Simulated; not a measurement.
## Electronic structure of Ag₈OsCl₈O₄ (slab) in real space

```
CELL_PARAMETERS angstrom
7.79325 0.00000 0.00000
0.00000 5.51066 0.00000
0.00000 0.00000 26.59084
ATOMIC_POSITIONS crystal
Ag 0.25000 0.00000 0.30086
Ag 0.75000 0.00000 0.30086
Cl 0.25000 0.50000 0.30086
Cl 0.75000 0.50000 0.30086
Ag 0.50000 0.50000 0.37413
Ag 0.00000 0.50000 0.37413
Cl 0.50000 0.00000 0.37413
Cl 0.00000 0.00000 0.37413
Ag 0.75067 0.00489 0.45113
Ag 0.25115 0.00278 0.45318
Cl 0.75000 0.50303 0.44826
Cl 0.25035 0.50132 0.44952
Ag 0.99195 0.51619 0.51715
Ag 0.50885 0.51213 0.51739
Cl 0.99810 0.00569 0.52200
Cl 0.50415 0.00286 0.52213
Os 0.24862 0.36911 0.63412
O 0.24893 0.47586 0.69456
O 0.42863 0.47402 0.60287
O 0.06908 0.47563 0.60288
O 0.24794 0.05860 0.63440
```

Relaxed with some atoms held in place (force components of up to 0.3 eV/Å remain on those); computed without spin polarisation.

These are results of DFT PBE+D3(BJ), scalar-relativistic, plane waves, PAW, not measurements.

In a PAW calculation such maps are meaningful between the atoms, not at the nuclei.

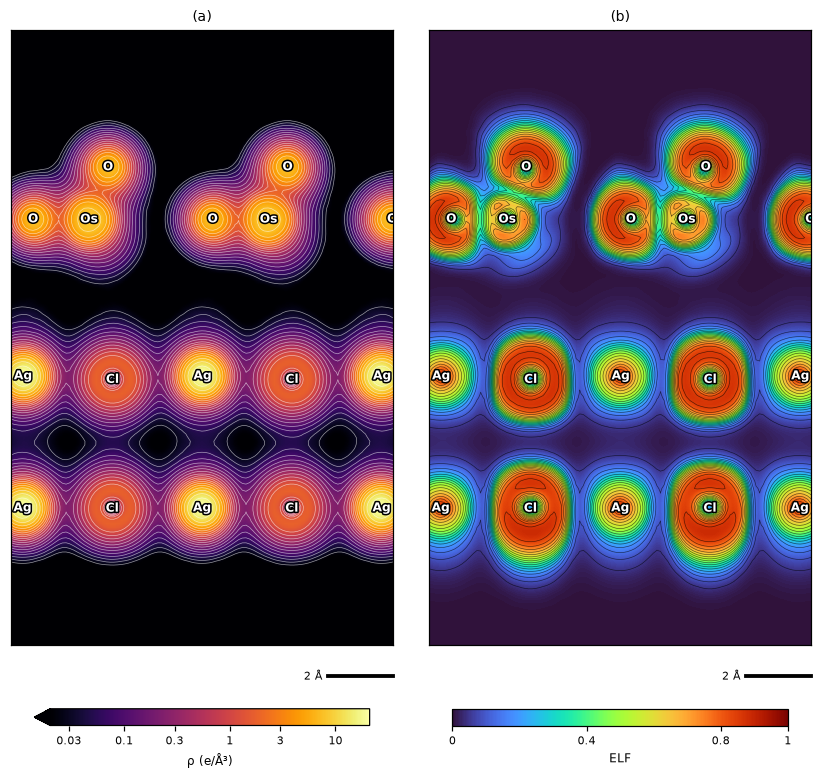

Figure 1. (a) valence electron density; (b) ELF on the (100) plane of the calculation cell, a cut from vacuum to vacuum.

> Describe what can be read from this map.

Atoms in the plane: Ag, Cl, Os and O. Os–O (1.71 Å): ρ at the midpoint is about 2 e/Å³; the ELF peaks at about 0.70 in the valence shell of O, 0.5 Å from its nucleus, and drops to about 0.35 between the two atoms. Ag–Cl (2.76 Å): the density is about 0.23 e/Å³ at the midpoint; the ELF peaks at about 0.85 in the valence shell of Cl, 0.8 Å from its nucleus, and drops to about 0.10 between the two atoms: no localised pair shows between them. Ag–Cl (2.77 Å): ρ at the midpoint is about 0.23 e/Å³; the ELF peaks at about 0.85 in the valence shell of Cl, 0.7 Å from its nucleus, and drops to about 0.10 between the two atoms; no shared electron pair shows on this line. The density dies away to nearly zero in the vacuum. The features right at Ag and Os lie inside the PAW spheres, where the map follows smoothed inner orbitals and isn't to be read closely.

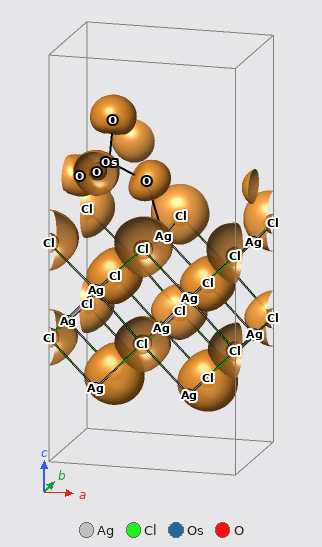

Figure 2. Isosurface of the ELF at 0.7 (orange), seen slightly off an axis. Only the valence region is drawn (cores and ρ < 0.01 e/Å³ removed). Sticks mark near contacts.

> Identify the bonds, lone pairs and shells in this picture.

At this value the surface marks out eight regions wrapped around Cl (the valence shell of each) and four regions wrapped around O (the valence shell of each), counted in one cell of 21 atoms. Counts are for one cell; the picture repeats the cell along the surface. Along the contacts the grid gives the following. Ag–O (2.37 Å): the ELF is about 0.10 at the midpoint; no shared electron pair shows on this line.

> Does the calculation make it a metal, or give it a gap?

It is gapped, with a Kohn–Sham gap of 0.66 eV on the k-point mesh (the band edges may lie off the mesh, which would make the gap smaller).

The PBE+D3(BJ) relaxation behind this (21 atoms in its input) needed 15 min on 4 threads of Arm Neoverse V1, with a peak memory of 2.8 GiB. Command: `dft run input.yaml --threads 4 --pin off --max-ram 10240MiB --backend cpu --events-out ev --progress --plain --runs-dir out`. The host was shared, so the time is rough. The program was a development build.
